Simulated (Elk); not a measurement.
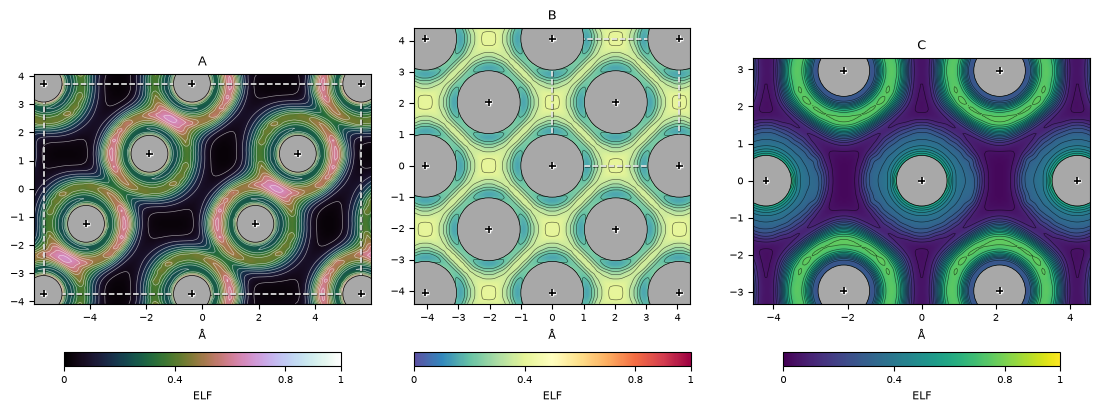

The electron localisation function of 3 systems, each on a plane through atoms (crosses mark nuclei in the plane; grey discs cover the cores).

The calculation used Kohn-Sham DFT of a periodic cell, PBE, APW+lo in Elk 11.2.3 (patched build).

System 1: W, the (010) plane of the conventional cell. Space group Fm-3m.

```
W
1.0
     4.06000    0.00000    0.00000
     0.00000    4.06000    0.00000
     0.00000    0.00000    4.06000
W
4
Cartesian
  0.0000 0.0000 0.0000
  2.0300 2.0300 0.0000
  2.0300 0.0000 2.0300
  0.0000 2.0300 2.0300
```

System 2: Sb, the (110) plane of the conventional cell. Space group R-3m.

```xyz
6
Lattice="4.3084 0.0000 0.0000 -2.1542 3.7312 0.0000 0.0000 0.0000 11.2740" Properties=species:S:1:pos:R:3 pbc="T T T"
Sb    2.1542    1.2437    1.1256
Sb    0.0000    2.4875    4.8837
Sb    0.0000    0.0000    8.6416
Sb    0.0000    0.0000    2.6324
Sb    2.1542    1.2437    6.3903
Sb    0.0000    2.4875   10.1484
```

System 3: TlI, the (11̄0) plane of the conventional cell. Space group Pm-3m.

```
CELL_PARAMETERS angstrom
4.19800 0.00000 0.00000
0.00000 4.19800 0.00000
0.00000 0.00000 4.19800
ATOMIC_POSITIONS crystal
Tl 0.00000 0.00000 0.00000
I 0.50000 0.50000 0.50000
```

> Which map belongs to which system?

Panel A is system 2, Sb: the plane holds Sb. Sb–Sb (2.91 Å): the ELF peaks at about 0.65 between the atoms. Panel B is system 1, W: the plane holds W. W–W (2.87 Å): the ELF is about 0.35 at the midpoint. Panel C is system 3, TlI: the plane holds Tl and I. Tl–I (3.64 Å): the ELF peaks at about 0.75 in the valence shell of I, 1.3 Å from its nucleus, and drops to about 0.10 between the two atoms.

Timing: 3 timed runs behind this (PBE single point) needed 29 to 75 s of wall time each, on 2 threads of Arm Neoverse N1. Launch command: `OMP_NUM_THREADS=2 elk`. The hosts were shared with other jobs, which can slow a run.
